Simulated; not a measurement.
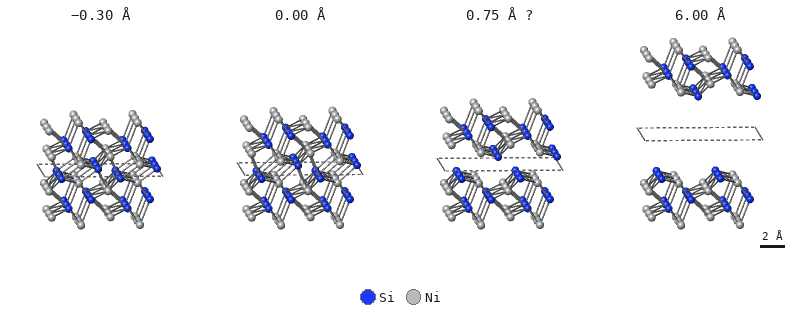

Crystalline SiNi (Pnma): the crystal is pulled apart rigidly along the normal of the (0 0 1) plane of the conventional cell, at a cut between a plane of Si below and one of Si above, 0.96 Å apart. One cut stands in each cell, which starts 11.1 Å high; nothing is relaxed, and the dashed outline marks the cut. A ball-and-stick model of the layers on both sides of the cut, seen from the side, nearly along the cut plane.

Computed with DFT PBEsol, scalar-relativistic, plane waves, PAW. Set-up: plane-wave cutoff 420 eV; k-point mesh 8 × 12 × 4; occupations gaussian; smearing width 0.15 eV; no spin polarisation. Energies (free energies at the smearing named) are counted from the relaxed crystal.

```csv
opening (Å),ΔE per area (J/m²)
−0.30,0.923
0.00,0.000
0.25,0.352
0.50,1.064
0.75,?
1.00,2.500
1.50,3.481
2.00,4.039
3.00,4.423
4.50,4.507
6.00,4.513
```

> Fill in the missing row.

A straight line between the two neighbours gives 1.782 J/m². A cubic through the four nearest rows (0.25, 0.50, 1.00, 1.50) gives, with Lagrange weights, (−0.2000)(0.352) + (0.7500)(1.064) + (0.5000)(2.500) + (−0.0500)(3.481) = 1.804 J/m². The calculation gives 1.826 J/m², so the cubic is 0.022 J/m² too low and the straight line 0.044 J/m² too low, as the curve bends downwards here.

The whole profile:

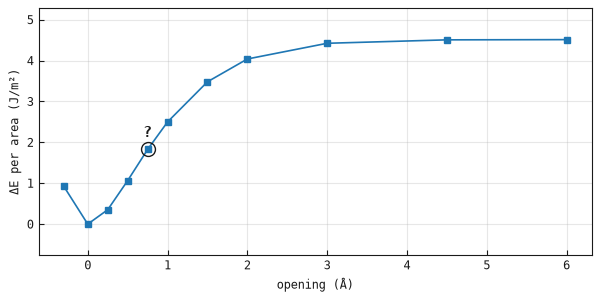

Limits of the set-up: an element that often carries a moment was run without spin polarisation.

Run times: 11 of the runs behind this (PBEsol single point; inputs of 16 atoms) took 43 to 86 s of wall time each (median 59 s), on 2 threads of Intel Xeon 6975P-C (Granite Rapids). Launch command: `dft run input.yaml --threads 2 --pin off --max-ram 5120MiB --backend cpu --events-out ev --progress --plain --runs-dir out`. The hosts were shared with other jobs. The program was a development build.
